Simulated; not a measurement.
Given this structure:

```
Nb N
1.0
     2.90387    0.00000    0.00000
    -1.45193    2.51482    0.00000
     0.00000    0.00000    5.40205
Nb N
2 2
Direct
  0.33333 0.66667 0.25000
  0.66667 0.33333 0.75000
  0.00000 0.00000 0.00000
  0.00000 0.00000 0.50000
```

Q: What would you see if this were drawn?

A: It has the composition NbN. The symmetry is that of P6_3/mmc (No. 194), on a primitive hexagonal lattice. Type of structure: anti-NiAs type. Counting shared atoms by their share gives 2 Nb, 2 N, or 4 atoms. The Nb atoms are each bonded to six Nb and six N (2.90 Å to Nb, 2.15 Å to N). Each N has six Nb in a distorted octahedral arrangement at 2.15 Å. Some metal-metal contacts may not be counted. The bonds build a three-dimensional framework.

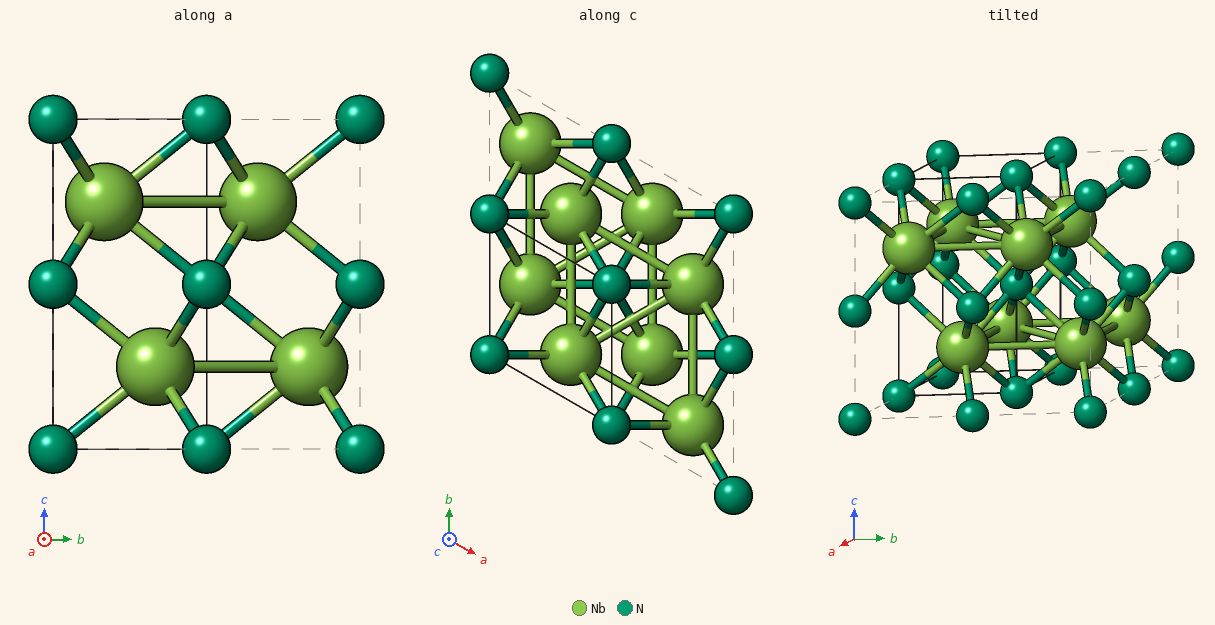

This ball-and-stick model is shown along the a axis, along the c axis and slightly off an axis. Solid lines give the conventional unit cell, repeated here 2×2×1 times. Colours: niobium green, nitrogen teal.

It derives from a structure as deposited in the Crystallography Open Database. The cell was then strained or its atoms displaced on purpose. It went into a calculation with the program.

The PBEsol phonon run behind this took 1.7 min of wall time on one thread of AMD EPYC 9R45 (Zen 5), with a peak memory of 2 GiB. The command was `dft run input.yaml --threads 1 --pin off --max-ram 3072MiB --backend cpu --events-out ev --progress --plain --runs-dir out`. The host was shared, and the program was a development build.
